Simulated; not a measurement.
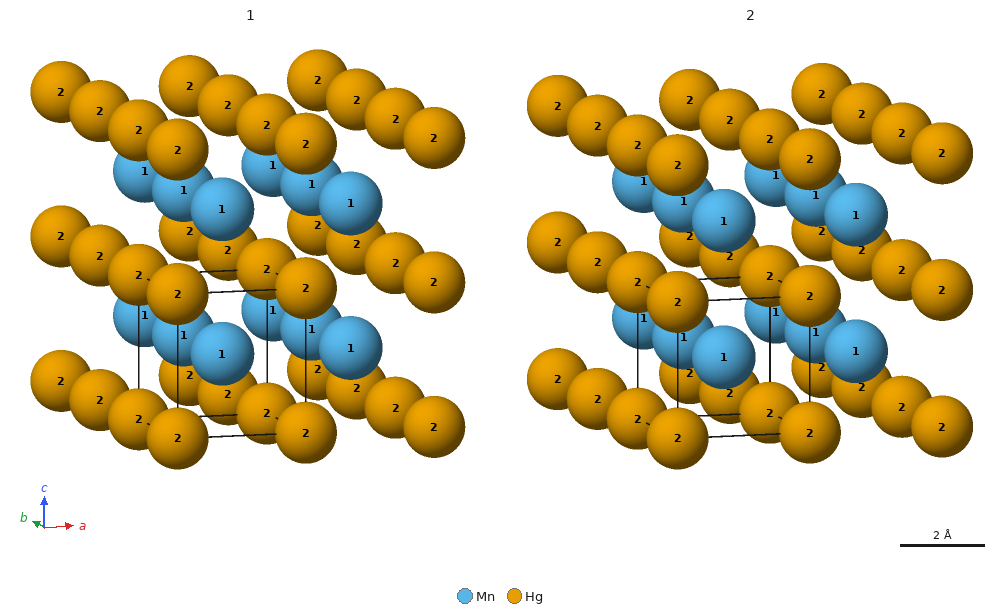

Two geometries of solid MnHg (set up in Pm-3m): one is the relaxed structure, the other was perturbed away from it. The picture is a spheres-only view of the cell of the calculation, repeated 2 × 3 × 2 with one cell outlined, seen slightly off an axis.

Computed with DFT PBE, scalar-relativistic, plane waves, PAW. Settings: plane-wave cutoff 420 eV; k-point mesh 16 × 16 × 16; occupations gaussian; smearing width 0.1 eV; collinear spin.

Which is the distorted one, and what does the distortion cost?

Answer. Structure 1 is the perturbed one. Biaxial strain in the a–b plane, −3.0 %, is applied. The c axis and the atoms are relaxed. Cell: a = b 3.324 → 3.225 Å (−3.0 %), c 3.324 → 3.515 Å (+5.7 %). Volume −0.5 %. No atom moves by more than 0.005 Å relative to the cell. Near-neighbour distances before and after: Mn–Mn 3.324 → 3.225 to 3.515 Å. The space group (tolerance 0.01 Å) goes from Pm-3m (No. 221) to P4/mmm (No. 123). Energy change: +2.1 meV per atom. Pressure: −0.1 GPa before, 0.2 GPa after. The principal stresses (compression positive) are 0.0 GPa along c and 0.2 GPa across it. The absolute magnetisation per cell goes from 4.18 to 4.16 μB (net moment 3.93 and 3.90 μB).

Wall time of the runs with 2 atoms in the input, where recorded: PBE single point, 18 s; PBE cell relaxation, 3.2 min. They ran on one thread of Arm Neoverse V2. Launch command: `dft run input.yaml --threads 1 --pin off --max-ram 2560MiB --backend cpu --events-out ev --progress --plain --runs-dir out`. This isn't a like-for-like benchmark. The hosts were shared with other jobs. The program was a development build.
